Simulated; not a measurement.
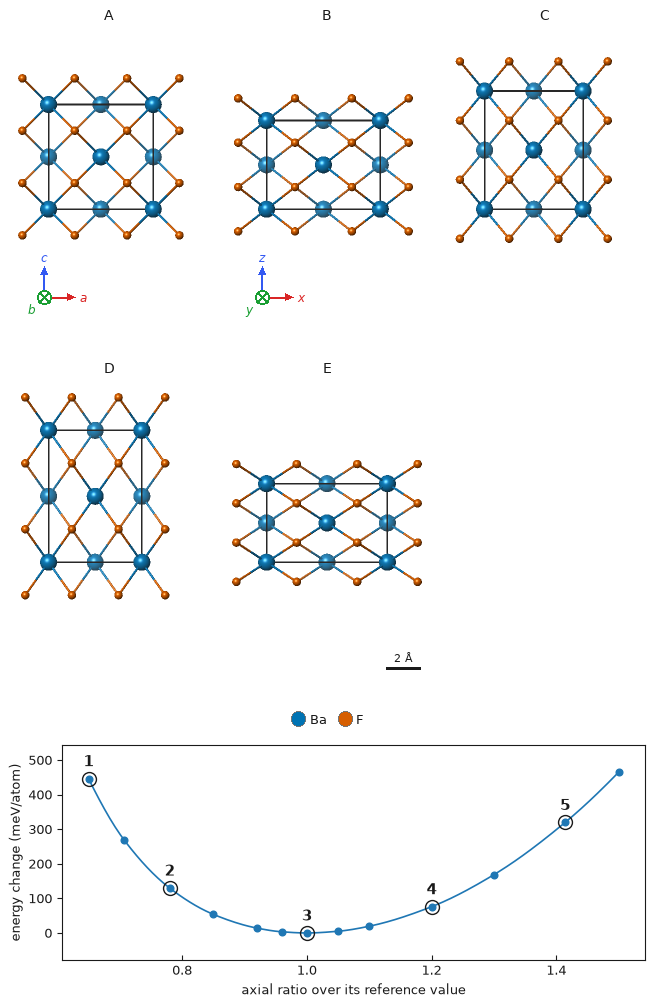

Energy scan for a crystal of BaF$_{2}$ (Fm-3m), in which the ratio of the cell's length along z to its lengths across, counted as 1 for the reference, is changed at fixed volume (a tetragonal or Bain path), with the atoms kept at their fractional coordinates. x, y and z are the Cartesian axes of the input. The frames are shuffled; the numbered points of the plot belong to them. The picture is a ball-and-stick view of the conventional cell (4 times the calculation's cell), seen along the b axis. Lengths and directions refer to the drawn axes.

Method: DFT PBE, scalar-relativistic, plane waves, PAW. Settings: plane-wave cutoff 420 eV; k-point mesh 8 × 8 × 8; occupations gaussian; smearing width 0.05 eV; no spin polarisation. Energies (free energies at the smearing named) are counted from the cell as listed in its source, which wasn't relaxed.

> Match the frames to the points.

Point 1 is frame E (the relative ratio 0.65, 446 meV/atom); 2 is frame B (the relative ratio 0.78, 130 meV/atom); 3 is frame A (the relative ratio 1.00, 0 meV/atom); 4 is frame C (the relative ratio 1.20, 76 meV/atom); 5 is frame D (the relative ratio 1.414, 320 meV/atom). Of the computed points the lowest is at the relative ratio 1.00, 0 meV/atom. The end points stand at 446 meV/atom (0.65) and 465 meV/atom (1.50). The unrelaxed reference is under a pressure of 1.3 GPa. The distortion takes the space group from Fm-3m to I4/mmm. At the relative ratio 1.50 the cell of the drawing goes a 6.200 → 5.416 Å, b 6.200 → 5.416 Å, c 6.200 → 8.124 Å.

Cost: 13 of the runs behind this (PBE single point; inputs of 3 atoms) took 1.5 to 3.6 s of wall time each (median 2.8 s), on one thread of Arm Neoverse V2. Launch command: `dft run input.yaml --threads 1 --pin off --max-ram 2560MiB --backend cpu --events-out ev --progress --plain --runs-dir out`. The hosts were shared, so the times are rough. The program was a development build.
